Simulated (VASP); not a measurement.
## Phonon calculation of CaF₂ (part 1 of 3)

System: CaF₂ (Fm-3m, 3 atoms in the cell).
Method: Kohn-Sham DFT of a periodic cell, PBEsol, VASP PAW PBE potentials, recommended, no spin polarisation (VASP 6.6.1).

The structure derives from an entry of the Crystallography Open Database. It belongs to a series of runs on one base structure; here: zone-centre phonons at 40 GPa.

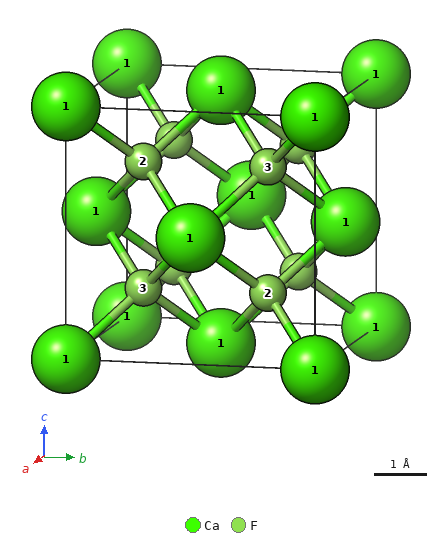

Figure 1. The structure (ball-and-stick view of the cell 4 times as large as that of the calculation, set on its symmetry axes, seen slightly off an axis; atoms are numbered from 1 in the order of the input). Near neighbours in the crystal (not all of them lie inside the picture): Ca has 8 F at 2.15 Å; F has 4 Ca at 2.15 Å.

INCAR:
```
SYSTEM = CaF2
ALGO = Normal ; EDIFF = 1E-8
ENCUT = 520 ; GGA = PS
IBRION = 8 ; ISIF = 2
ISMEAR = 0 ; LASPH = .TRUE.
LCHARG = .TRUE. ; LEPSILON = .TRUE.
LREAL = .FALSE. ; LWAVE = .FALSE.
NBANDS = 19 ; NELM = 100
NSW = 1 ; PREC = Accurate
SIGMA = 0.01
```

KPOINTS:
```
k-points
0
G
  8 8 8
  0 0 0
```

POSCAR:
```
CaF2
1.0
    0.0000000000      2.4871595368      2.4871595368
    2.4871595368      0.0000000000      2.4871595368
    2.4871595368      2.4871595368      0.0000000000
Ca F
1 2
Direct
    0.0000000000      0.0000000000      0.0000000000
    0.2500000000      0.2500000000      0.2500000000
    0.7500000000      0.7500000000      0.7500000000
```

Run on 1 thread of Intel Xeon (Emerald Rapids), 128 GiB of memory available, shared host.

Run as:
```bash
cat potpaw_PBE.64/Ca_sv/POTCAR potpaw_PBE.64/F/POTCAR > POTCAR
mpirun -np 1 vasp_std > vasp.out
```

OSZICAR:
```
N       E                     dE             d eps       ncg     rms          rms(c)
DAV:   1     0.217359460474E+03    0.21736E+03   -0.13945E+04  1102   0.133E+03
DAV:   2    -0.785953827196E+01   -0.22522E+03   -0.21701E+03  1290   0.367E+02
DAV:   3    -0.177972163501E+02   -0.99377E+01   -0.99033E+01  1227   0.814E+01
DAV:   4    -0.181220258815E+02   -0.32481E+00   -0.32425E+00  1733   0.121E+01
DAV:   5    -0.181240075796E+02   -0.19817E-02   -0.19816E-02  1227   0.109E+00    0.751E+00
DAV:   6    -0.169659136971E+02    0.11581E+01   -0.39005E+00  1171   0.158E+01    0.275E+00
DAV:   7    -0.169384720638E+02    0.27442E-01   -0.14110E-01  1260   0.363E+00    0.162E+00
DAV:   8    -0.169403438403E+02   -0.18718E-02   -0.33675E-02  1279   0.209E+00    0.218E-01
DAV:   9    -0.169408831885E+02   -0.53935E-03   -0.60725E-03  1283   0.776E-01    0.113E-01
DAV:  10    -0.169412206122E+02   -0.33742E-03   -0.81815E-04  1195   0.254E-01    0.218E-02
DAV:  11    -0.169412877331E+02   -0.67121E-04   -0.91703E-05  1202   0.712E-02    0.679E-03
DAV:  12    -0.169412890700E+02   -0.13369E-05   -0.35793E-06  1659   0.202E-02    0.274E-03
DAV:  13    -0.169412890207E+02    0.49232E-07   -0.54264E-07  1225   0.699E-03    0.177E-03
DAV:  14    -0.169412890786E+02   -0.57852E-07   -0.28424E-07  1229   0.394E-03    0.168E-04
DAV:  15    -0.169412890943E+02   -0.15761E-07   -0.34852E-09   978   0.634E-04    0.515E-05
DAV:  16    -0.169412890978E+02   -0.34247E-08   -0.30252E-10   658   0.167E-04
   1 F= -.16941289E+02 E0= -.16941289E+02  d E =-.168357E-46
 Linear response reoptimize wavefunctions
DAV:   1    -0.169412890997E+02   -0.18917E-08   -0.94221E-11   683   0.860E-05
DAV:   2    -0.169412890997E+02   -0.27285E-10   -0.25532E-11   620   0.372E-05
 Linear response G [H, r] |phi>, progress :
  Direction:   1
       N       E                     dE             d eps       ncg     rms
RMM:   1    -0.822509320913E+02   -0.82251E+02    0.61611E+02  2012   0.151E+02
RMM:   2    -0.828381031021E+02   -0.58717E+00   -0.14144E+01  1825   0.302E+01
RMM:   3    -0.835022627343E+02   -0.66416E+00   -0.26449E+00  2150   0.849E+00
RMM:   4    -0.836557777880E+02   -0.15352E+00   -0.59174E-01  2399   0.331E+00
RMM:   5    -0.836901101779E+02   -0.34332E-01   -0.13132E-01  2443   0.148E+00
RMM:   6    -0.836976497252E+02   -0.75395E-02   -0.33048E-02  2492   0.671E-01
RMM:   7    -0.836994396171E+02   -0.17899E-02   -0.92319E-03  2487   0.315E-01
RMM:   8    -0.836997966333E+02   -0.35702E-03   -0.30778E-03  2391   0.142E-01
RMM:   9    -0.836998864133E+02   -0.89780E-04   -0.13518E-03  2368   0.680E-02
RMM:  10    -0.836999077769E+02   -0.21364E-04    0.57423E-04  2363   0.320E-02
RMM:  11    -0.836999085307E+02   -0.75379E-06    0.46495E-03  2360   0.158E-02
RMM:  12    -0.836999127346E+02   -0.42039E-05   -0.68831E-04  2359   0.780E-03
RMM:  13    -0.836999133401E+02   -0.60548E-06   -0.51728E-04  2274   0.416E-03
RMM:  14    -0.836999134898E+02   -0.14972E-06   -0.14142E-04  2188   0.227E-03
RMM:  15    -0.836999135441E+02   -0.54266E-07   -0.37283E-05  2100   0.142E-03
RMM:  16    -0.836999136388E+02   -0.94715E-07   -0.51592E-05  1988   0.103E-03
RMM:  17    -0.836999136627E+02   -0.23950E-07   -0.34922E-05  1789   0.827E-04
RMM:  18    -0.836999136808E+02   -0.18104E-07    0.90257E-06  1545   0.734E-04
RMM:  19    -0.836999137033E+02   -0.22465E-07   -0.28221E-06  1309   0.696E-04
RMM:  20    -0.836999135841E+02    0.11924E-06    0.81572E-06  1145   0.678E-04
RMM:  21    -0.836999135794E+02    0.46534E-08   -0.11986E-05   988   0.668E-04
 Linear response G [H, r] |phi>, progress :
  Direction:   2
       N       E                     dE             d eps       ncg     rms
RMM:   1    -0.817473499387E+02   -0.81747E+02    0.64020E+02  2005   0.151E+02
RMM:   2    -0.815967791234E+02    0.15057E+00   -0.13715E+01  1820   0.299E+01
RMM:   3    -0.822439527531E+02   -0.64717E+00   -0.26052E+00  2141   0.821E+00
RMM:   4    -0.823934015861E+02   -0.14945E+00   -0.55525E-01  2394   0.317E+00
RMM:   5    -0.824284454208E+02   -0.35044E-01   -0.12850E-01  2429   0.143E+00
RMM:   6    -0.824350639828E+02   -0.66186E-02   -0.27704E-02  2457   0.643E-01
RMM:   7    -0.824367737785E+02   -0.17098E-02   -0.77247E-03  2469   0.305E-01
RMM:   8    -0.824371200458E+02   -0.34627E-03   -0.24261E-03  2379   0.145E-01
RMM:   9    -0.824372264339E+02   -0.10639E-03   -0.10449E-03  2355   0.701E-02
RMM:  10    -0.824372487086E+02   -0.22275E-04   -0.67114E-04  2349   0.331E-02
RMM:  11    -0.824372527824E+02   -0.40739E-05    0.50301E-05  2334   0.164E-02
RMM:  12    -0.824372532789E+02   -0.49651E-06   -0.65677E-04  2354   0.843E-03
RMM:  13    -0.824372548930E+02   -0.16140E-05   -0.74821E-04  2263   0.434E-03
RMM:  14    -0.824372555321E+02   -0.63918E-06   -0.19585E-04  2191   0.257E-03
RMM:  15    -0.824372552623E+02    0.26987E-06   -0.14902E-04  2104   0.165E-03
RMM:  16    -0.824372552793E+02   -0.17046E-07   -0.63844E-05  1964   0.122E-03
RMM:  17    -0.824372552207E+02    0.58598E-07   -0.32102E-05  1756   0.101E-03
RMM:  18    -0.824372552230E+02   -0.23234E-08   -0.32461E-05  1541   0.917E-04
RMM:  19    -0.824372551563E+02    0.66780E-07   -0.18032E-05  1342   0.871E-04
RMM:  20    -0.824372551598E+02   -0.35322E-08   -0.12424E-05  1173   0.851E-04
RMM:  21    -0.824372551496E+02    0.10203E-07   -0.77222E-06  1024   0.840E-04
 Linear response G [H, r] |phi>, progress :
  Direction:   3
       N       E                     dE             d eps       ncg     rms
RMM:   1    -0.814585633391E+02   -0.81459E+02    0.55559E+02  1989   0.146E+02
RMM:   2    -0.826527895990E+02   -0.11942E+01   -0.11943E+01  1790   0.281E+01
RMM:   3    -0.831824002221E+02   -0.52961E+00   -0.27751E+00  2073   0.806E+00
RMM:   4    -0.833257386550E+02   -0.14334E+00   -0.60408E-01  2259   0.310E+00
RMM:   5    -0.833594121653E+02   -0.33674E-01   -0.15636E-01  2308   0.141E+00
RMM:   6    -0.833677212039E+02   -0.83090E-02   -0.33780E-02  2321   0.645E-01
RMM:   7    -0.833705222028E+02   -0.28010E-02   -0.88929E-03  2268   0.291E-01
RMM:   8    -0.833709910705E+02   -0.46887E-03   -0.22111E-03  2156   0.133E-01
RMM:   9    -0.833710810937E+02   -0.90023E-04   -0.80613E-04  2082   0.612E-02
RMM:  10    -0.833711034402E+02   -0.22346E-04   -0.50401E-04  2051   0.286E-02
RMM:  11    -0.833711096465E+02   -0.62063E-05   -0.10184E-03  2041   0.142E-02
RMM:  12    -0.833711108842E+02   -0.12377E-05   -0.77803E-04  2017   0.692E-03
RMM:  13    -0.833711117623E+02   -0.87811E-06   -0.27823E-04  1958   0.369E-03
RMM:  14    -0.833711113745E+02    0.38784E-06   -0.22963E-04  1866   0.210E-03
RMM:  15    -0.833711126878E+02   -0.13133E-05   -0.97459E-05  1755   0.131E-03
RMM:  16    -0.833711127237E+02   -0.35943E-07   -0.53733E-05  1628   0.922E-04
RMM:  17    -0.833711129092E+02   -0.18552E-06   -0.15863E-04  1459   0.731E-04
RMM:  18    -0.833711129877E+02   -0.78497E-07   -0.14414E-04  1290   0.642E-04
RMM:  19    -0.833711129479E+02    0.39792E-07   -0.15468E-04  1118   0.597E-04
RMM:  20    -0.833711128689E+02    0.79017E-07   -0.13894E-04   993   0.574E-04
RMM:  21    -0.833711127962E+02    0.72732E-07   -0.15889E-04   915   0.562E-04
RMM:  22    -0.833711127324E+02    0.63747E-07   -0.14002E-04   820   0.556E-04
 Linear response to external field (no local field effect), progress :
  Direction:   1
       N       E                     dE             d eps       ncg     rms          rms(c)
RMM:   1    -0.136353541064E+00   -0.13635E+00   -0.13765E-01  2393   0.348E+00
RMM:   2    -0.137752311749E+00   -0.13988E-02   -0.16115E-02  2018   0.813E-01
RMM:   3    -0.139021890789E+00   -0.12696E-02   -0.39897E-03  2158   0.284E-01
RMM:   4    -0.139401138842E+00   -0.37925E-03   -0.10438E-03  2450   0.116E-01
RMM:   5    -0.139454096578E+00   -0.52958E-04   -0.15321E-04  2473   0.469E-02
RMM:   6    -0.139467226350E+00   -0.13130E-04   -0.38788E-05  2446   0.203E-02
RMM:   7    -0.139468971233E+00   -0.17449E-05   -0.57693E-06  2367   0.873E-03
RMM:   8    -0.139469528153E+00   -0.55692E-06   -0.14585E-06  2344   0.389E-03
RMM:   9    -0.139469597663E+00   -0.69510E-07   -0.23469E-06  2250   0.173E-03
RMM:  10    -0.139469623065E+00   -0.25401E-07   -0.10532E-06  2170   0.809E-04
RMM:  11    -0.139469627045E+00   -0.39797E-08   -0.12918E-06  2056   0.385E-04
RMM:  12    -0.139469628258E+00   -0.12134E-08   -0.72198E-07  1897   0.194E-04
RMM:  13    -0.139469628471E+00   -0.21287E-09   -0.43974E-07  1630   0.114E-04
RMM:  14    -0.139469628639E+00   -0.16814E-09   -0.15430E-07  1366   0.786E-05
RMM:  15    -0.139469628610E+00    0.28920E-10   -0.50036E-08  1143   0.673E-05
 Linear response to external field (no local field effect), progress :
  Direction:   2
       N       E                     dE             d eps       ncg     rms          rms(c)
RMM:   1    -0.128555902280E+00   -0.12856E+00   -0.11607E-01  2376   0.348E+00
RMM:   2    -0.130034880962E+00   -0.14790E-02   -0.15762E-02  2009   0.794E-01
RMM:   3    -0.131235503526E+00   -0.12006E-02   -0.37223E-03  2142   0.276E-01
RMM:   4    -0.131602718167E+00   -0.36721E-03   -0.10098E-03  2435   0.114E-01
RMM:   5    -0.131651015311E+00   -0.48297E-04   -0.13742E-04  2460   0.453E-02
RMM:   6    -0.131663752057E+00   -0.12737E-04   -0.37344E-05  2429   0.197E-02
RMM:   7    -0.131665357263E+00   -0.16052E-05   -0.51600E-06  2344   0.837E-03
RMM:   8    -0.131665879743E+00   -0.52248E-06   -0.14783E-06  2327   0.375E-03
RMM:   9    -0.131665943019E+00   -0.63277E-07   -0.21872E-07  2221   0.166E-03
RMM:  10    -0.131665965542E+00   -0.22522E-07   -0.95261E-07  2133   0.771E-04
RMM:  11    -0.131665969610E+00   -0.40683E-08   -0.78075E-07  1988   0.365E-04
RMM:  12    -0.131665970555E+00   -0.94429E-09   -0.53403E-07  1865   0.183E-04
RMM:  13    -0.131665970754E+00   -0.19932E-09   -0.30946E-07  1615   0.104E-04
RMM:  14    -0.131665970321E+00    0.43242E-09   -0.17372E-07  1340   0.723E-05
RMM:  15    -0.131665970082E+00    0.23948E-09   -0.48662E-08  1128   0.605E-05
 Linear response to external field (no local field effect), progress :
  Direction:   3
       N       E                     dE             d eps       ncg     rms          rms(c)
RMM:   1    -0.143125355198E+00   -0.14313E+00   -0.16537E-01  2242   0.339E+00
RMM:   2    -0.144048320358E+00   -0.92297E-03   -0.12735E-02  1994   0.699E-01
RMM:   3    -0.145095322545E+00   -0.10470E-02   -0.36351E-03  2180   0.236E-01
RMM:   4    -0.145403328903E+00   -0.30801E-03   -0.82000E-04  2387   0.942E-02
RMM:   5    -0.145446579929E+00   -0.43251E-04   -0.11484E-04  2293   0.379E-02
RMM:   6    -0.145456801944E+00   -0.10222E-04   -0.28977E-05  2219   0.163E-02
RMM:   7    -0.145458140941E+00   -0.13390E-05   -0.41633E-06  2130   0.694E-03
RMM:   8    -0.145458546522E+00   -0.40558E-06   -0.11344E-06  2096   0.304E-03
RMM:   9    -0.145458596601E+00   -0.50079E-07   -0.20545E-07  1989   0.133E-03
RMM:  10    -0.145458613375E+00   -0.16774E-07   -0.62444E-07  1894   0.620E-04
RMM:  11    -0.145458616168E+00   -0.27921E-08   -0.72808E-07  1816   0.294E-04
RMM:  12    -0.145458616892E+00   -0.72409E-09   -0.68831E-07  1667   0.149E-04
RMM:  13    -0.145458617090E+00   -0.19865E-09   -0.26174E-07  1453   0.911E-05
RMM:  14    -0.145458617105E+00   -0.14693E-10   -0.11796E-07  1163   0.659E-05
RMM:  15    -0.145458616987E+00    0.11840E-09   -0.10790E-07   998   0.588E-05
RMM:  16    -0.145458616968E+00    0.18452E-10   -0.48574E-08   895   0.563E-05
 Linear response to external field, progress :
  Direction:   1
       N       E                     dE             d eps       ncg     rms          rms(c)
RMM:   1    -0.136002641105E+00   -0.13600E+00   -0.13961E-01  4670   0.345E+00
RMM:   2    -0.137277464919E+00   -0.12748E-02   -0.14862E-02  4007   0.766E-01    0.660E-01
RMM:   3    -0.131417398964E+00    0.58601E-02   -0.77215E-03  3836   0.649E-01    0.322E-01
RMM:   4    -0.134555747411E+00   -0.31383E-02   -0.36733E-03  4203   0.478E-01    0.105E-01
RMM:   5    -0.137596169885E+00   -0.30404E-02   -0.94747E-04  4514   0.203E-01    0.165E-02
RMM:   6    -0.137957956861E+00   -0.36179E-03   -0.24091E-04  4815   0.738E-02    0.915E-03
RMM:   7    -0.138049457292E+00   -0.91500E-04   -0.39704E-05  4725   0.299E-02    0.316E-03
RMM:   8    -0.138036280988E+00    0.13176E-04   -0.91972E-06  4959   0.131E-02    0.126E-03
RMM:   9    -0.138037920354E+00   -0.16394E-05   -0.10758E-06  4989   0.535E-03    0.137E-03
RMM:  10    -0.138037822148E+00    0.98206E-07   -0.11676E-06  4852   0.277E-03    0.265E-03
RMM:  11    -0.138040991764E+00   -0.31696E-05   -0.13680E-06  4339   0.248E-03    0.781E-04
RMM:  12    -0.138041124046E+00   -0.13228E-06   -0.17526E-06  4880   0.865E-04    0.114E-03
RMM:  13    -0.138040466461E+00    0.65759E-06   -0.65121E-07  4581   0.514E-04    0.552E-04
RMM:  14    -0.138040232787E+00    0.23367E-06   -0.40134E-07  4734   0.347E-04    0.125E-04
RMM:  15    -0.138040181288E+00    0.51499E-07   -0.19712E-07  4376   0.145E-04    0.366E-05
RMM:  16    -0.138040161771E+00    0.19518E-07   -0.19454E-08  3607   0.840E-05    0.698E-06
 Linear response to external field, progress :
  Direction:   2
       N       E                     dE             d eps       ncg     rms          rms(c)
RMM:   1    -0.136018638141E+00   -0.13602E+00   -0.13977E-01  4686   0.345E+00
RMM:   2    -0.137281776851E+00   -0.12631E-02   -0.14901E-02  4024   0.769E-01    0.660E-01
RMM:   3    -0.131419850538E+00    0.58619E-02   -0.77435E-03  3848   0.649E-01    0.322E-01
RMM:   4    -0.134555934461E+00   -0.31361E-02   -0.36728E-03  4209   0.479E-01    0.105E-01
RMM:   5    -0.137597131734E+00   -0.30412E-02   -0.94964E-04  4528   0.203E-01    0.165E-02
RMM:   6    -0.137957489923E+00   -0.36036E-03   -0.23993E-04  4830   0.742E-02    0.912E-03
RMM:   7    -0.138049666352E+00   -0.92176E-04   -0.40260E-05  4744   0.302E-02    0.317E-03
RMM:   8    -0.138036177213E+00    0.13489E-04   -0.86637E-06  4962   0.132E-02    0.124E-03
RMM:   9    -0.138037860006E+00   -0.16828E-05   -0.21535E-06  5013   0.543E-03    0.135E-03
RMM:  10    -0.138038095268E+00   -0.23526E-06   -0.15759E-06  4843   0.280E-03    0.266E-03
RMM:  11    -0.138040591390E+00   -0.24961E-05   -0.81790E-07  4357   0.245E-03    0.697E-04
RMM:  12    -0.138040853803E+00   -0.26241E-06   -0.70147E-07  4890   0.878E-04    0.110E-03
RMM:  13    -0.138040370981E+00    0.48282E-06   -0.36649E-07  4606   0.491E-04    0.565E-04
RMM:  14    -0.138040218634E+00    0.15235E-06   -0.13273E-07  4708   0.349E-04    0.129E-04
RMM:  15    -0.138040170014E+00    0.48620E-07   -0.75278E-08  4454   0.151E-04    0.355E-05
RMM:  16    -0.138040159728E+00    0.10286E-07   -0.47543E-08  3578   0.840E-05    0.707E-06
 Linear response to external field, progress :
  Direction:   3
       N       E                     dE             d eps       ncg     rms          rms(c)
RMM:   1    -0.136013517342E+00   -0.13601E+00   -0.13972E-01  4686   0.345E+00
RMM:   2    -0.137281991230E+00   -0.12685E-02   -0.14905E-02  4026   0.769E-01    0.660E-01
RMM:   3    -0.131419135264E+00    0.58629E-02   -0.77409E-03  3836   0.649E-01    0.322E-01
RMM:   4    -0.134556045148E+00   -0.31369E-02   -0.36766E-03  4208   0.479E-01    0.105E-01
RMM:   5    -0.137596880721E+00   -0.30408E-02   -0.95006E-04  4516   0.203E-01    0.165E-02
RMM:   6    -0.137957564815E+00   -0.36068E-03   -0.23990E-04  4816   0.742E-02    0.913E-03
```

Cost: the PBEsol phonon run behind this took 6.7 min (wall time) on one MPI rank of Intel Xeon Platinum 8559C (Emerald Rapids). The machine was shared, so the time is rough.
